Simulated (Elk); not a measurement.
**ZrS: field-gradient calculation (part 2 of 2)**

ZrS (Fm-3m, 2 atoms in the cell); DFT, TB-mBJ exchange potential with LDA correlation, all-electron APW+lo, Dirac cores, scalar-relativistic bands, no spin polarisation (Elk 11.2.3 (patched build)); R·Gmax 5.5, 11×11×11 k-mesh. The structure derives from an entry of the Crystallography Open Database. Its volume is 1.04 times that of the source entry. The run did not end well. It belongs to a series of runs on one base structure; here: settings varied at random.

Geometry of the input (Å; fractional positions):
```
0.0000  2.6595  2.6595
2.6595  0.0000  2.6595
2.6595  2.6595  0.0000
Zr 0.0000  0.0000  0.0000
S  0.5000  0.5000  0.5000
```

**INFO.OUT, continued**
```
Energies :
 Fermi                       :    -0.26682489792364
 sum of occupied eigenvalues :     -2499.4841887529
 electron kinetic            :      4191.6071675672
 core electron kinetic       :      4086.7676359861
 Coulomb                     :     -8113.4312880181
 Coulomb potential           :     -6337.7897248584
 nuclear-nuclear             :     -492.67504376506
 electron-nuclear            :     -8916.1515183000
 Hartree                     :      1295.3952740470
 Madelung                    :     -4944.5364255889
 xc potential                :     -353.30163146171
 exchange                    :      0.0000000000000
 correlation                 :      0.0000000000000
 total energy                :     -3921.8241204510

Difference between fixed linearisation and Fermi energies (dlefe) :  -0.9625765062E-01

Density of states at Fermi energy :    201.0074558
 (states/Hartree/unit cell)

Estimated indirect band gap :   0.4029235356E-03
 from k-point 37 to k-point 29
Estimated direct band gap   :   0.5303896583E-02
 at k-point 23

Charges :
 core                        :    38.00000000
 valence                     :    18.00000000
 interstitial                :    2.345266797
 muffin-tins (core leakage)
  species : 1 (Zr)
   atom 1                    :    38.61466146     (  0.8435585421E-06)
  species : 2 (S)
   atom 1                    :    15.04007175     (  0.4058218276E-04)
 total in muffin-tins        :    53.65473320
 total calculated charge     :    56.00003132
 total charge                :    56.00000000
 error                       :   0.3132193350E-04

Tran-Blaha '09 constant c :    1.346944100

RMS change in Kohn-Sham potential (target) :    12426.72433     (  0.1000000000E-04)
Absolute change in total energy (target)   :    69.67761412     (  0.1000000000E-04)

[... loops left out ...]

┌──────────────────┐
│ Loop number : 99 │
└──────────────────┘

Energies :
 Fermi                       :     0.38199662652066
 sum of occupied eigenvalues :     -2360.4026557071
 electron kinetic            :      4123.5541761241
 core electron kinetic       :      4043.3730036288
 Coulomb                     :     -7981.8132166334
 Coulomb potential           :     -6293.8839964545
 nuclear-nuclear             :     -492.67504376506
 electron-nuclear            :     -8696.1450760339
 Hartree                     :      1207.0069031655
 Madelung                    :     -4834.8712184062
 xc potential                :     -190.07283537674
 exchange                    :      0.0000000000000
 correlation                 :      0.0000000000000
 total energy                :     -3858.2590405093

Difference between fixed linearisation and Fermi energies (dlefe) :  -0.1750032038

Density of states at Fermi energy :    48.36502863
 (states/Hartree/unit cell)

Estimated indirect band gap :   0.1123073916E-02
 from k-point 25 to k-point 15
Estimated direct band gap   :   0.2957243318E-02
 at k-point 37

Charges :
 core                        :    38.00000000
 valence                     :    18.00000000
 interstitial                :    4.059549323
 muffin-tins (core leakage)
  species : 1 (Zr)
   atom 1                    :    37.60262430     (  0.6363849703E-05)
  species : 2 (S)
   atom 1                    :    14.33782638     (  0.1347365423E-03)
 total in muffin-tins        :    51.94045068
 total calculated charge     :    55.99983268
 total charge                :    56.00000000
 error                       :   0.1673216936E-03

Tran-Blaha '09 constant c :    1.172738120

RMS change in Kohn-Sham potential (target) :   0.2722923074E-01 (  0.1000000000E-04)
Absolute change in total energy (target)   :   0.2383785613E-08 (  0.1000000000E-04)

┌───────────────────┐
│ Loop number : 100 │
└───────────────────┘

Reached self-consistent loops maximum

Energies :
 Fermi                       :     0.38199662656663
 sum of occupied eigenvalues :     -2360.4026557041
 electron kinetic            :      4123.5541761268
 core electron kinetic       :      4043.3730036325
 Coulomb                     :     -7981.8132166309
 Coulomb potential           :     -6293.8839964524
 nuclear-nuclear             :     -492.67504376506
 electron-nuclear            :     -8696.1450760309
 Hartree                     :      1207.0069031650
 Madelung                    :     -4834.8712184047
 xc potential                :     -190.07283537850
 exchange                    :      0.0000000000000
 correlation                 :      0.0000000000000
 total energy                :     -3858.2590405041

Difference between fixed linearisation and Fermi energies (dlefe) :  -0.1750032038

Density of states at Fermi energy :    48.36503008
 (states/Hartree/unit cell)

Estimated indirect band gap :   0.1123073730E-02
 from k-point 25 to k-point 15
Estimated direct band gap   :   0.2957243171E-02
 at k-point 37

Charges :
 core                        :    38.00000000
 valence                     :    18.00000000
 interstitial                :    4.059549323
 muffin-tins (core leakage)
  species : 1 (Zr)
   atom 1                    :    37.60262430     (  0.6363849543E-05)
  species : 2 (S)
   atom 1                    :    14.33782638     (  0.1347365404E-03)
 total in muffin-tins        :    51.94045068
 total calculated charge     :    55.99983268
 total charge                :    56.00000000
 error                       :   0.1673216941E-03

Tran-Blaha '09 constant c :    1.172738120

┌──────────────────────────────┐
│ Self-consistent loop stopped │
└──────────────────────────────┘

Warning : core states of species 2 leak from the muffin-tin :   0.1347365404E-03

Warning : forces by one radial function for each l from d on (see nxlo)

Warning : forces or DFT+U at lmaxo under 8 : 6

Wrote STATE.OUT

Warning : forces can be off the total's slope at a low rgkmax or by a GGA

Forces :
 species :    1 (Zr)
  atom :    1
   Hellmann-Feynman          :     0.00000000    0.00000000    0.00000000
   IBS                       :    -0.00000000   -0.00000000   -0.00000000
   total force               :     0.00000000   -0.00000000   -0.00000000
   total magnitude           :     0.00000000
 species :    2 (S)
  atom :    1
   Hellmann-Feynman          :    -0.00000000    0.00000000    0.00000000
   IBS                       :     0.00000000   -0.00000000   -0.00000000
   total force               :    -0.00000000    0.00000000    0.00000000
   total magnitude           :     0.00000000
```

**File EVALCORE.OUT**
```
Species :    1 (Zr), atom :    1
 n =  1, l =  0, k =  1 :   -655.3765853
 n =  2, l =  0, k =  1 :   -90.43900306
 n =  2, l =  1, k =  1 :   -82.66787149
 n =  2, l =  1, k =  2 :   -79.50629670
 n =  3, l =  0, k =  1 :   -14.50859446
 n =  3, l =  1, k =  1 :   -11.60471065
 n =  3, l =  1, k =  2 :   -11.10523471
 n =  3, l =  2, k =  2 :   -6.020411318
 n =  3, l =  2, k =  3 :   -5.928922839

Species :    2 (S), atom :    1
 n =  1, l =  0, k =  1 :   -88.33396799
 n =  2, l =  0, k =  1 :   -7.405405911
 n =  2, l =  1, k =  1 :   -5.340982552
 n =  2, l =  1, k =  2 :   -5.294785276
```

**File EFG.OUT**
```
(electric field gradient tensor is in Cartesian coordinates)


Species :    1 (Zr), atom :    1

 EFG tensor :
 -0.1938142329E-16  0.4319522198E-16 -0.1362232918E-17
  0.4319522198E-16 -0.2298263311E-16  0.4828816552E-16
 -0.1362232918E-17  0.4828816552E-16  0.4236405640E-16
 trace :   0.1540743956E-30
 eigenvalues :
 -0.7628257587E-16  0.3725689605E-17  0.7255688626E-16


Species :    2 (S), atom :    1

 EFG tensor :
 -0.1083517705E-15 -0.5008764161E-16  0.5121502392E-16
 -0.5008764161E-16 -0.1326389922E-15  0.9717868625E-17
  0.5121502392E-16  0.9717868625E-17  0.2409907627E-15
 trace :  -0.1627025617E-29
 eigenvalues :
 -0.1758396443E-15 -0.7252138258E-16  0.2483610269E-15
```

**File MOSSBAUER.OUT**
```
Species :    1 (Zr), atom :    1

 approximate nuclear radius :   0.8202877663E-04
 number of mesh points to nuclear radius :    578
 Thomson radius :   0.2130054181E-02
 number of mesh points to Thomson radius :    868

 Contact density :
  at nuclear center         :    132339.6480
  at nuclear surface        :    74833.27697
  average in nuclear volume :    77159.19231
  at Thomson radius         :    47872.82352
  average in Thomson volume :    51460.57276


Species :    2 (S), atom :    1

 approximate nuclear radius :   0.6195814986E-04
 number of mesh points to nuclear radius :    354
 Thomson radius :   0.8520216723E-03
 number of mesh points to Thomson radius :    516

 Contact density :
  at nuclear center         :    3197.810530
  at nuclear surface        :    2951.079062
  average in nuclear volume :    2965.694809
  at Thomson radius         :    2775.786662
  average in Thomson volume :    2806.895512
```

**File LINENGY.OUT**
```
Species : 1 (Zr), atom : 1
 APW functions :
  l = 0, energy derivative = 0 :   0.2069934227
  l = 1, energy derivative = 0 :   0.2069934227
  l = 2, energy derivative = 0 :   0.2069934227
  l = 3, energy derivative = 0 :   0.2069934227
  l = 4, energy derivative = 0 :   0.2069934227
  l = 5, energy derivative = 0 :   0.2069934227
  l = 6, energy derivative = 0 :   0.2069934227
  l = 7, energy derivative = 0 :   0.2069934227
  l = 8, energy derivative = 0 :   0.2069934227
 local-orbital functions :
  l.o. = 1, l = 0, energy derivative = 0 :   0.2069934227
  l.o. = 1, l = 0, energy derivative = 1 :   0.2069934227
  l.o. = 2, l = 1, energy derivative = 0 :   0.2069934227
  l.o. = 2, l = 1, energy derivative = 1 :   0.2069934227
  l.o. = 3, l = 2, energy derivative = 0 :   0.2069934227
  l.o. = 3, l = 2, energy derivative = 1 :   0.2069934227
  l.o. = 4, l = 0, energy derivative = 0 :   0.2069934227
  l.o. = 4, l = 0, energy derivative = 0 :   -1.489987086
  l.o. = 5, l = 1, energy derivative = 0 :   0.2069934227
  l.o. = 5, l = 1, energy derivative = 0 :  -0.6687944370

Species : 2 (S), atom : 1
 APW functions :
  l = 0, energy derivative = 0 :   0.2069934227
  l = 1, energy derivative = 0 :   0.2069934227
  l = 2, energy derivative = 0 :   0.2069934227
  l = 3, energy derivative = 0 :   0.2069934227
  l = 4, energy derivative = 0 :   0.2069934227
  l = 5, energy derivative = 0 :   0.2069934227
  l = 6, energy derivative = 0 :   0.2069934227
  l = 7, energy derivative = 0 :   0.2069934227
  l = 8, energy derivative = 0 :   0.2069934227
 local-orbital functions :
  l.o. = 1, l = 0, energy derivative = 0 :   0.2069934227
  l.o. = 1, l = 0, energy derivative = 1 :   0.2069934227
  l.o. = 2, l = 1, energy derivative = 0 :   0.2069934227
  l.o. = 2, l = 1, energy derivative = 1 :   0.2069934227
  l.o. = 3, l = 0, energy derivative = 0 :   0.2069934227
  l.o. = 3, l = 0, energy derivative = 0 :   0.8919359271E-01
```

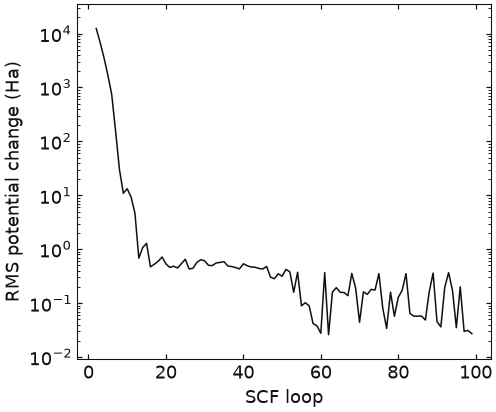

Figure 1. Convergence of the self-consistent field: RMS potential change against the SCF loop. The residual wanders between about 0.025 and 0.4 in the later steps with no lasting fall.

Run time: the Elk run behind this (2 atoms in its input) lasted 4.3 min of wall time on one thread of Arm Neoverse N1. Command: `OMP_NUM_THREADS=1 elk`. The host was shared with other jobs.
